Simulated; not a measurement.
## Run report: Ti20HO19 (charge −1), single-point calculation (part 1 of 3)

System: Ti20HO19 (defect cell, 40 atoms in the cell, total charge −1).
Method: DFT PBE, scalar-relativistic, plane waves, PAW, spin-polarised.

The structure derives from an entry of the Crystallography Open Database. Figures and captions count atoms from 1; the log counts them from 0 in places.

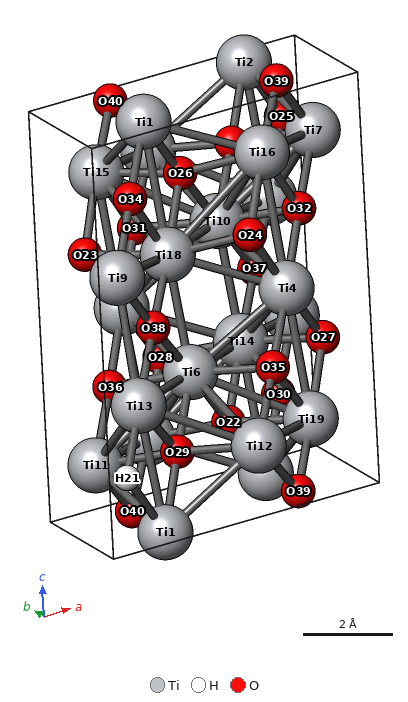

Fig. 1: The structure (ball-and-stick view of the cell of the calculation, seen slightly off an axis; atoms are numbered from 1 in the order of the input). An atom can appear more than once, as a periodic image.

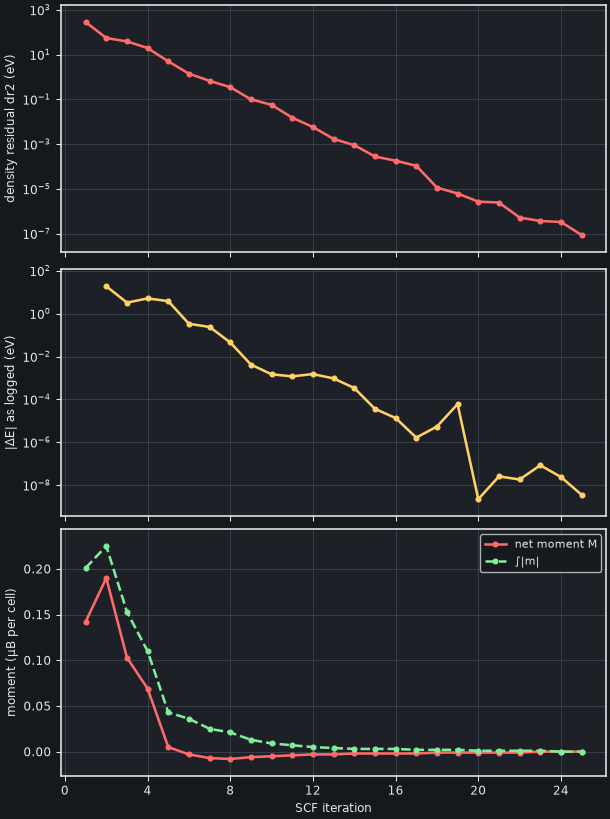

Fig. 2: Convergence of the self-consistent field: density residual dr2, size of the energy change and magnetic moment against the SCF iteration. The residual falls at every step. The net moment goes from 0.1 to 0.0 μB per cell, and ∫|m| falls to zero.

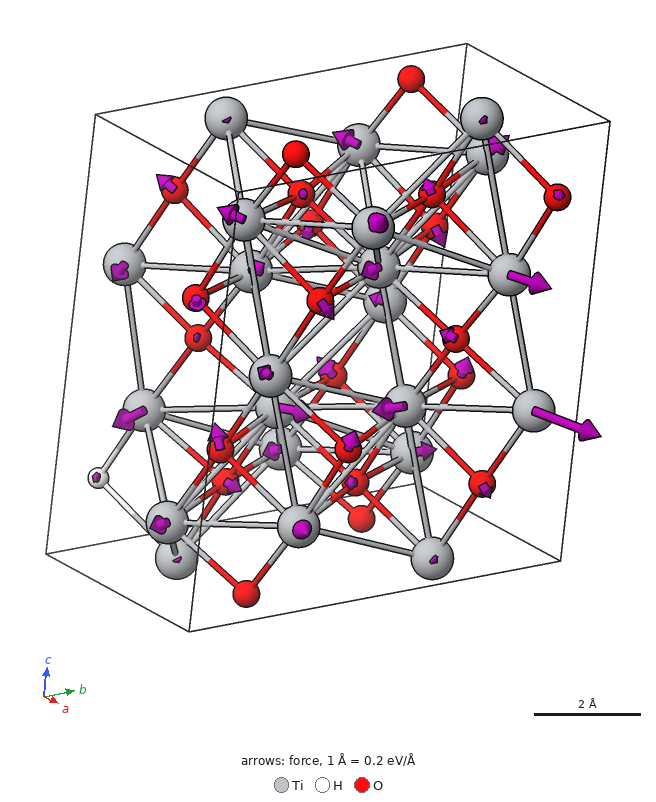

Fig. 3: Forces on the atoms as pink arrows (ball-and-stick view of the cell of the calculation, seen slightly off an axis); the smallest are left out. The largest act on Ti5 (0.31 eV/Å); Ti17 (0.19 eV/Å); Ti6, Ti13 (0.18 eV/Å); Ti14 (0.16 eV/Å), among others. Atoms are counted from 1 in the order of the input and aren't labelled in the picture. The geometry is not a stationary point of this energy.

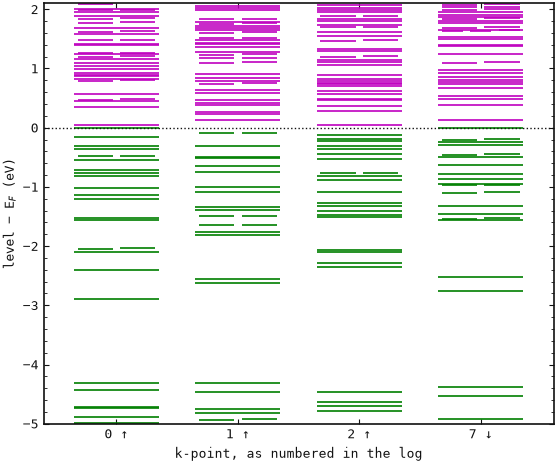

Fig. 4: Kohn–Sham levels near the Fermi level (dotted) at the few k-points that the log prints; levels within 0.02 eV of each other stand side by side. The system is metallic on the full mesh.

The input that produced these results follows, with the program's output.

**The input**
```yaml
crystal:
  lattice:
    - [-1.763556, 4.142, 5.58309]
    - [-1.763556, -4.142, 5.58309]
    - [7.576444, 0.0, 5.58309]
  atoms:
    - { symbol: Ti, position: [0.254855493, 0.2544727575, -0.0049099615] }
    - { symbol: Ti, position: [0.7510211204, 0.7505914885, 0.0022899318] }
    - { symbol: Ti, position: [0.2496543936, 0.7502281518, 0.4978023074] }
    - { symbol: Ti, position: [0.7506611217, 0.2492469114, 0.4977974886] }
    - { symbol: Ti, position: [0.9154225624, 0.9149766994, 0.340804276], spin: 0.2 }
    - { symbol: Ti, position: [0.4161078903, 0.4156918963, 0.3405786018] }
    - { symbol: Ti, position: [0.9165974873, 0.4161308919, 0.8370400516] }
    - { symbol: Ti, position: [0.4165460731, 0.9161467566, 0.8370468315] }
    - { symbol: Ti, position: [0.0897061632, 0.0892876791, 0.6604678931] }
    - { symbol: Ti, position: [0.5838045445, 0.5833824721, 0.6626276301] }
    - { symbol: Ti, position: [0.0828478581, 0.5784975577, 0.161117376] }
    - { symbol: Ti, position: [0.5789368901, 0.0824210937, 0.1611335232] }
    - { symbol: Ti, position: [0.1595656134, 0.1591653837, 0.3295810315], spin: 0.2 }
    - { symbol: Ti, position: [0.6648941859, 0.6644790286, 0.3476248191] }
    - { symbol: Ti, position: [0.1633827867, 0.6661537442, 0.8519083787] }
    - { symbol: Ti, position: [0.666567228, 0.1629219722, 0.8519305789] }
    - { symbol: Ti, position: [0.8382158267, 0.8378255455, 0.6489353189] }
    - { symbol: Ti, position: [0.3371383116, 0.3367318622, 0.6482939281] }
    - { symbol: Ti, position: [0.8346514419, 0.3379894174, 0.1563622017], spin: 0.2 }
    - { symbol: Ti, position: [0.3383876742, 0.8342695344, 0.1563478763], spin: 0.2 }
    - { symbol: H, position: [0.0855077009, 0.0851278805, 0.1742792427], spin: 0.2 }
    - { symbol: O, position: [0.5851882038, 0.5848118065, 0.172151421] }
    - { symbol: O, position: [0.0873142323, 0.5879201988, 0.6726290589] }
    - { symbol: O, position: [0.5883275257, 0.0869228565, 0.6726188927] }
    - { symbol: O, position: [0.9148849078, 0.9144462267, 0.8262048708] }
    - { symbol: O, position: [0.4170982064, 0.416674334, 0.8249746181] }
    - { symbol: O, position: [0.9135724211, 0.4174860902, 0.3327551962] }
    - { symbol: O, position: [0.4178812011, 0.9131594347, 0.3327531351] }
    - { symbol: O, position: [0.3332058822, 0.3327851534, 0.1698770577] }
    - { symbol: O, position: [0.8315416042, 0.8310970108, 0.1730333435] }
    - { symbol: O, position: [0.3295014641, 0.8302835667, 0.6701859548] }
    - { symbol: O, position: [0.8306995135, 0.3290602663, 0.6702145585] }
    - { symbol: O, position: [0.6708388382, 0.6704049587, 0.8289456666] }
    - { symbol: O, position: [0.1706981083, 0.1702730254, 0.8303980538] }
    - { symbol: O, position: [0.6658570125, 0.1695332223, 0.3280199696] }
    - { symbol: O, position: [0.1699543918, 0.6654152938, 0.3280107782] }
    - { symbol: O, position: [0.7488827878, 0.7484372891, 0.5013797866] }
    - { symbol: O, position: [0.2486478481, 0.2482246623, 0.4952748344] }
    - { symbol: O, position: [0.7541131015, 0.2485430751, 0.0028820187] }
    - { symbol: O, position: [0.248945061, 0.7536953642, 0.0028853712] }
magnetization:
  spin_polarized: true
total_charge: -1
basis:
  ecutwfc: 420
  fft_grid_basis: typed
kpoints:
  mp_grid: { grid: [2, 2, 2] }
hamiltonian:
  xc: pbe
  pseudopotentials: { kind: paw }
scf:
  occupations: { method: gaussian, width: 0.05 }
output:
  forces: true
  stress: false
  eigenvalues: true
  bader: true
  write_density: true
  volumetric_format: npy
  populations: true
```

Launched with:
```bash
dft run input.yaml --threads 4 --pin off --max-ram 10240MiB --backend cpu --events-out ev --progress --plain --runs-dir out
```

**Output**
```
Engine: dft, x86_64-unknown-linux-gnu
Pseudopotentials: kind: paw
Pseudopotential: Ti, paw, valence charge 12, recommended cutoff 420 eV (normal), Ti.paw
Pseudopotential: H, paw, valence charge 1, recommended cutoff 420 eV (normal), H.paw
Pseudopotential: O, paw, valence charge 6, recommended cutoff 420 eV (normal), O.paw
Functional definition: PBE
  parameter kappa = 0.804
  parameter beta = 0.06672455060314922
  exchange = pbe_x(kappa = kappa, mu = beta*pi^2/3)
  correlation = pbe_c(beta = beta)
Crystal: 40 atoms, lattice volume = 431.978 Å³
Basis set: ecut = 420 eV, 8403 PW (Γ), exchange–correlation on 96×96×128 points (8 copies of the dense FFT grid, shifted against one another)
Bands: 219, of which v1, the nominal top of the filled ones, is band 178 counted from 1 (177 counted from 0)
Symmetry: 1 space group operations
Space group: P1 (ITA 1), of the structure as read, at distance tolerance 7.6e-5 Å
Magnetic group: BNS 1.1 (UNI 1), of the structure as read, at distance tolerance 7.6e-5 Å
k-points: 8
Non-local potential: Ti, projectors of the file, l = 0: 3, l = 1: 2, l = 2: 3, l = 3: 1
Non-local potential: H, projectors of the file, l = 0: 2, l = 1: 1
Non-local potential: O, projectors of the file, l = 0: 2, l = 1: 2, l = 2: 1
PAW form: soft (Blöchl's): semilocal exchange-correlation on the pseudo side does not see the compensation charge
PAW one-centre angular grid: Ti, 590 points (default); XC on 64 Gauss nodes
PAW one-centre angular grid: H, 110 points (default); XC on 64 Gauss nodes
PAW one-centre angular grid: O, 110 points (default); XC on 64 Gauss nodes
Initial density: superposition of atomic densities (chi_scale 0.1, normalization cell, long waves kept (reshape's long-wave potential 0.43 eV rms))
Starting moments: Σ|m| = 1 μB on 5 of 40 sites
Initial wavefunctions: pseudopotential atomic-orbital guess
Functional: x = pbe(κ = 0.804, μ = 0.2195149727645171), c = pbe(β = 0.06672455060314922)
```

A run of the calculation behind this (40 atoms in its input) took 2 min on 4 threads of Intel Xeon 6975P-C (Granite Rapids), with a peak memory of 2.7 GiB. The host was shared, and the program was a development build.
